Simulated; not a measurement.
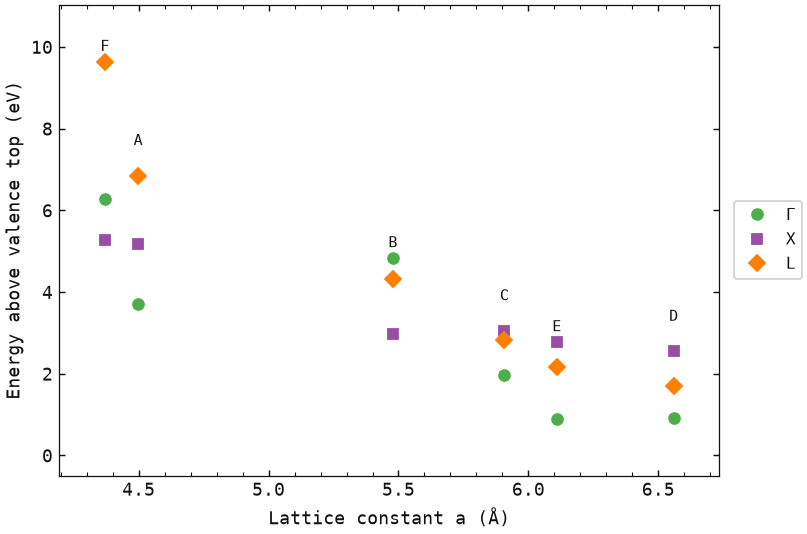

Lowest conduction level at each named k point, counted from the valence-band top at Γ, for six zincblende crystals against the lattice constant, each in a cell relaxed with r2SCAN. All by the program with PBE0, without spin-orbit coupling, no moments; potentials: built-in PAW set.

Question: Which letter is which compound? They are InP, InAs, AlP, InSb, AlN and GaN.

Answer: A is GaN; B is AlP; C is InP; D is InSb; E is InAs; F is AlN.

Question: Does the value at Γ follow the lattice constant?

Answer: Loosely: it tends to fall by about 2.1 eV per Å (correlation −0.85). More than one element changes from compound to compound, so size isn't the only cause. The lowest value is 0.90 eV (InAs) and the highest 6.27 eV (AlN).

Question: With the valence top at Γ, which of these have their lowest conduction level there too?

Answer: GaN, InP, InAs and InSb (direct among these points); AlN has it at X and AlP has it at X.

| compound | a (Å) | k mesh | Γ (eV) | X (eV) | L (eV) |
| --- | --- | --- | --- | --- | --- |
| AlN | 4.370 | 8×8×8 | 6.27 | 5.28 | 9.64 |
| GaN | 4.498 | 6×6×6 | 3.70 | 5.18 | 6.85 |
| AlP | 5.479 | 6×6×6 | 4.83 | 2.96 | 4.32 |
| InP | 5.908 | 6×6×6 | 1.96 | 3.05 | 2.83 |
| InAs | 6.109 | 6×6×6 | 0.90 | 2.78 | 2.17 |
| InSb | 6.559 | 4×4×4 | 0.91 | 2.54 | 1.70 |

The PAW data sets were made with another functional. Spin-orbit coupling is left out, which matters for Sb, In and As. AlN, GaN, AlP, InP and InSb: the k mesh is thin for exact exchange. The usual form of AlN is wurtzite. The usual form of GaN is wurtzite.

Time and hardware: 6 timed runs behind this (PBE0 single point; inputs of 2 atoms) took 13 s to 2.2 min of wall time each (median 39 s), on 2 to 4 threads of Arm Neoverse V2 or Intel Xeon 6975P-C (Granite Rapids), where recorded. Launch command of the longest: `dft run input.yaml --threads 2 --pin off --max-ram 2211MiB --backend cpu --events-out ev --progress --plain --runs-dir out`. Some hosts were shared with other jobs. The program was a development build.
